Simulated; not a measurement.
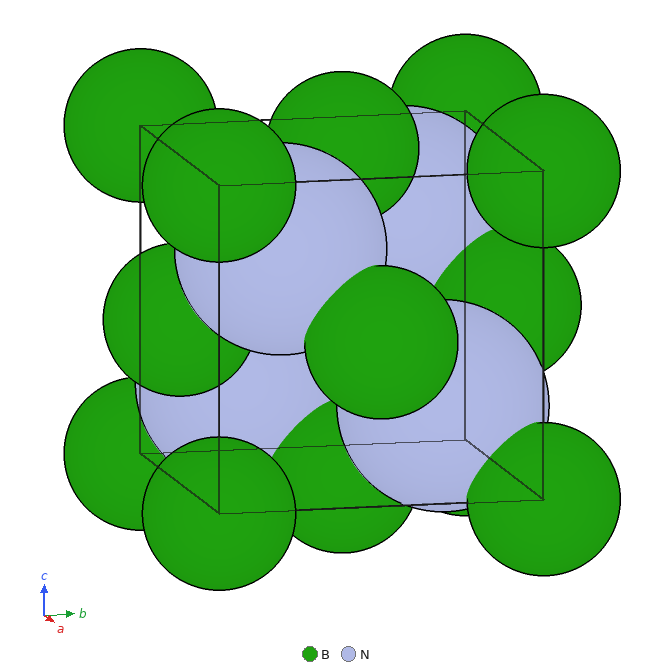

We look at a space-filling model of the crystal slightly off an axis. Atoms at the boundary of the conventional unit cell (the box) are drawn once for each face, edge or corner they touch. Cell: a = 3.62 Å, b = 3.62 Å, c = 3.62 Å, α = 90.00°, β = 90.00°, γ = 90.00°.

Provenance: a structure listed in the Materials Project. Earlier steps of the study may have refined or changed the cell and positions. It was run through an electronic-structure code as a DFT input.

Summary of the structure:

Answer. The stoichiometry is BN. Space group: F-43m (No. 216). Lattice: face-centred cubic. In terms of structure types, this is zinc blende (sphalerite type). Atoms per cell: 8 (4 B, 4 N). The B atoms are each bonded to four N in a tetrahedral arrangement at about 1.6 Å. N is coordinated by four B in a tetrahedral arrangement at about 1.6 Å.

Results below were computed with DFT PBEsol, scalar-relativistic, plane waves, PAW; the settings were a kinetic-energy cutoff of 420 eV, k-points about 0.25 Å⁻¹ apart, Gaussian smearing of 0.02 eV, no spin polarisation.

Predict the gap.

Answer. An insulator at this level, with a gap of 4.28 eV, indirect.

How charged are the atoms, by the Bader scheme?

Answer. B +2.16 e; N -2.16 e.

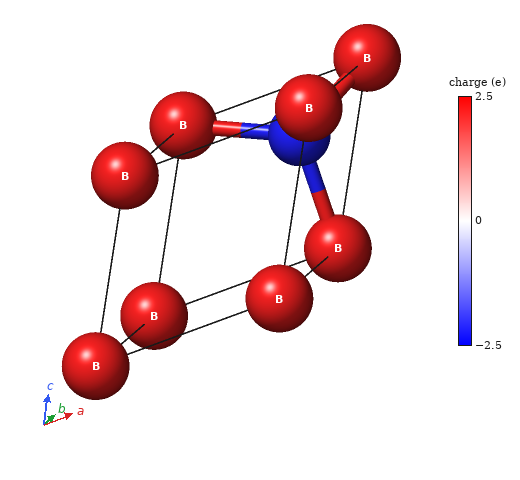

The atoms coloured by those charges. The run's cell of 2 atoms is drawn, so axes and origin can differ from the first picture.

Is the structure in equilibrium?

Answer. No. All forces vanish to within 0.01 eV/Å. The pressure is -5.9 GPa, so the cell would contract.

Run time: a run of the PBEsol single point behind this (2 atoms in its input) took 20 s on one thread of Arm Neoverse V1, with a peak memory of 0.26 GiB. Launch command: `dft run input.yaml --threads 1 --pin off --max-ram 2560MiB --backend cpu --events-out ev --progress --plain --runs-dir out`. The host was shared, and the program was a development build.
